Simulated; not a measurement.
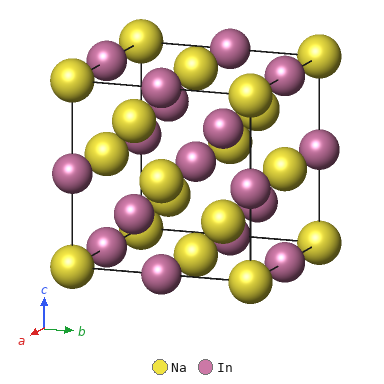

The crystal in a spheres-only representation, seen slightly off an axis. Lines trace the edges of the conventional unit cell.

Cell dimensions are a = 7.316 Å, b = 7.316 Å, c = 7.316 Å, α = 90.00°, β = 90.00°, γ = 90.00°.

The composition is NaIn.

Lattice type?

Face-centred cubic.

Which of the 230 space groups is it?

Fd-3m (No. 227), with Na on 8a and In on 8b.

The structure was taken from a structure listed in the Materials Project. Earlier steps of the study may have refined or changed the cell and positions. It went into a calculation with the program.

Time and hardware: the PBE single point behind this (4 atoms in its input) needed 1.3 s of wall time on one thread of Arm Neoverse V2. The host was shared, so the time is rough. The program was a development build.
